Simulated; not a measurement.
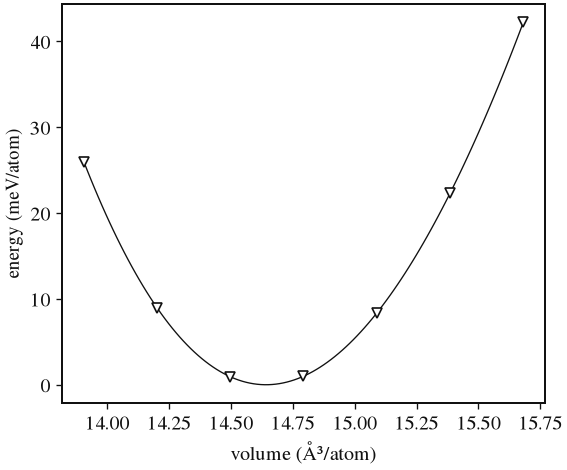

The plot gives the computed energy against volume for HfN, space group F-43m (No. 216).

Starting cell:
```xyz
2
Lattice="0.0000 2.4548 2.4548 2.4548 0.0000 2.4548 2.4548 2.4548 0.0000" Properties=species:S:1:pos:R:3 pbc="T T T"
Hf    0.0000    0.0000    0.0000
N     1.2274    1.2274    1.2274
```

How it was computed, with an electronic-structure code: plane-wave DFT, no spin polarisation; energies at scaled volumes of the given cell, shape and fractions fixed, counted from the fit's minimum, third-order Birch-Murnaghan fit. Level: HSE06.

- k mesh: 6×6×6
- occupations: Fermi–Dirac
- smearing width: 0.05 eV
- potentials: built-in PAW
- wave cutoff: 420 eV
- density cutoff: 1680 eV

This calculation gives: equilibrium volume 14.64 Å³/atom and bulk modulus 206 GPa.

Now Hf is replaced by Ru on all its sites, which gives RuN in the same structure. Predict the effect.

The equilibrium volume falls from 14.64 to 11.34 Å³/atom (−23 %) and the bulk modulus rises from 206 to 287 GPa (+39 %).

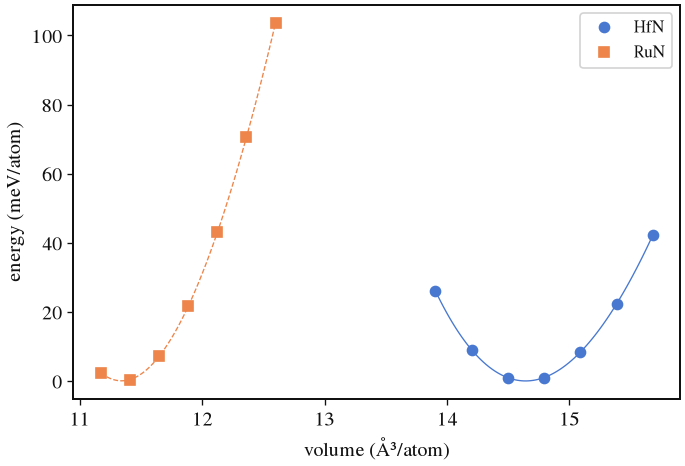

The two results together.

V0 and the bulk modulus come from third-order Birch–Murnaghan fits.

Of two timed runs behind this (HSE06 equation of state; inputs of 2 atoms), the shorter took 77 s of wall time and the longer 1.9 min, on 2 threads of AMD EPYC 7R13 (Zen 3). The hosts were shared, and the program was a development build.
